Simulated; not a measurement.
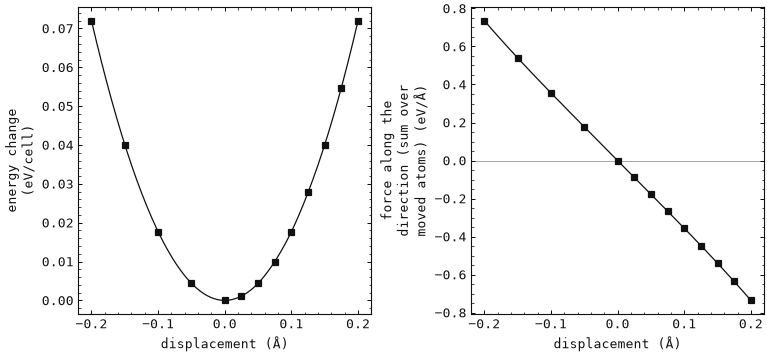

The figure shows the energy change and force along the direction (sum over moved atoms) against displacement for ScPt, space group Pm-3m (No. 221).

Structure:
```yaml
crystal:
  lattice:
    - [3.27000, 0.00000, 0.00000]
    - [0.00000, 3.27000, 0.00000]
    - [0.00000, 0.00000, 3.27000]
  atoms:
    - { symbol: Sc, position: [0.50000, 0.50000, 0.50000] }
    - { symbol: Pt, position: [0.00000, 0.00000, 0.00000] }
```

How it was computed, with an electronic-structure code: all atoms of one element of a crystal moved along a line, all else fixed, by plane-wave density functional theory with PAW datasets, free energies less that of the undisturbed cell; scalar-relativistic. Level: PBEsol, no spin polarisation.

wave cutoff 420 eV; k mesh 14×14×14; occupations Gaussian; smearing width 0.15 eV; k shift (0, 0, 0) (mesh steps); start as given; moved element Sc; direction (−1, 0, 0) (Cartesian unit vector).

The points at displacement −0.15, −0.05, 0.1 and 0.2 follow from computed ones by symmetry.

> Is the starting structure at a minimum along this coordinate?

Yes: the energy rises on both sides of the starting structure, which is therefore a minimum along this path.

> Read off the course of the force along the direction (sum over moved atoms).

It falls from 0.74 eV/Å at displacement −0.200 Å to −0.74 eV/Å at 0.200 Å, and changes sign near 0.000 Å.

Keep in mind: reference crystal is not relaxed.

The computed values:

```
displacement (Å)  energy change (eV/cell)  force along the direction (sum over moved atoms) (eV/Å)
          -0.200                   0.0720                                                     0.74
          -0.150                   0.0401                                                     0.54
          -0.100                   0.0177                                                     0.36
          -0.050                   0.0044                                                     0.18
           0.000                   0.0000                                                     0.00
           0.025                   0.0011                                                    -0.09
           0.050                   0.0044                                                    -0.18
           0.075                   0.0100                                                    -0.27
           0.100                   0.0177                                                    -0.36
           0.125                   0.0278                                                    -0.45
           0.150                   0.0401                                                    -0.54
           0.175                   0.0548                                                    -0.64
           0.200                   0.0720                                                    -0.74
```

Run times: 9 of the runs behind this (PBEsol single point; inputs of 2 atoms) took 4.8 to 24 s of wall time each (median 16 s), on one thread of Arm Neoverse V1. Launch command: `dft run input.yaml --threads 1 --pin off --max-ram 2560MiB --backend cpu --events-out ev --progress --plain --runs-dir out`. The hosts were shared with other jobs. The program was a development build.
